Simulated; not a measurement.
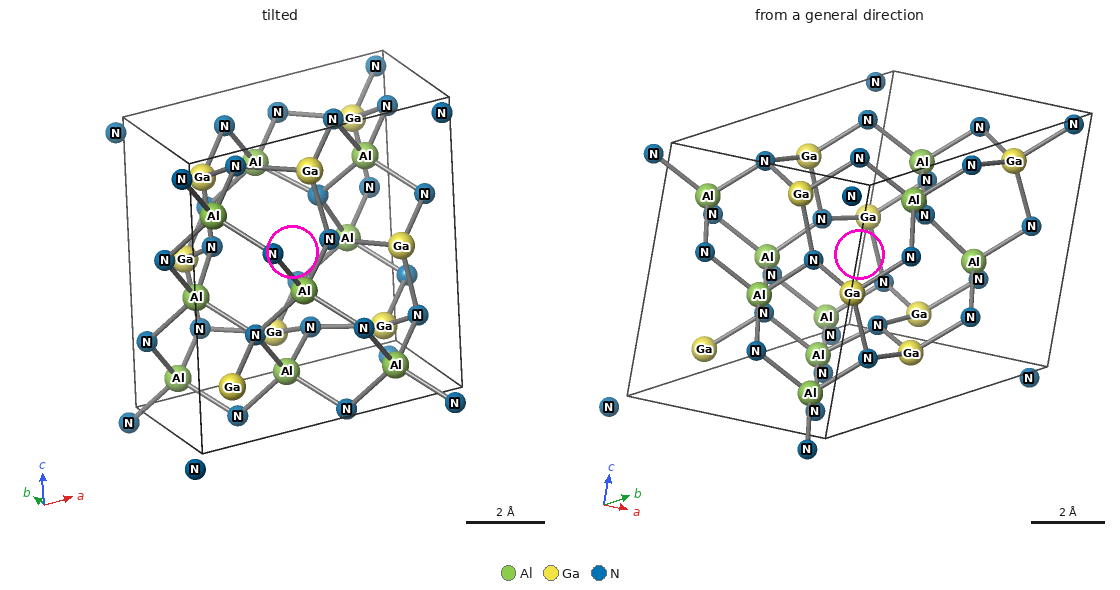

The figure gives a ball-and-stick picture of the atoms, viewed slightly off an axis and from a general direction. One supercell is framed, with atoms on its boundary repeated. The host is AlGaN2, in a cell of 36 sites, and the cell is neutral. A ring marks the defect's site.

Question: Identify the point defect.

Answer: A gallium vacancy. Around the empty site lie four N at about 2.1 to 2.2 Å.

Level of theory and settings: unnamed code, DFT PBE, scalar-relativistic, plane waves, PAW, plane-wave cutoff 420 eV, a 2×2×2 sampling of the Brillouin zone, Gaussian smearing of 0.01 eV, collinear spins.

Question: Is there a net spin in the supercell?

Answer: Yes, 3.0 μB in the cell.

The atoms were relaxed in the host's cell with DFT PBE, scalar-relativistic, plane waves, PAW.

Cost: the PBE relaxation behind this (35 atoms in its input) took 82 s on 4 threads (processor not recorded). The command was `dft run input.yaml --threads 4 --pin off --max-ram 6144MiB --backend cpu --events-out ev --progress --plain --runs-dir out`. The program was a development build.
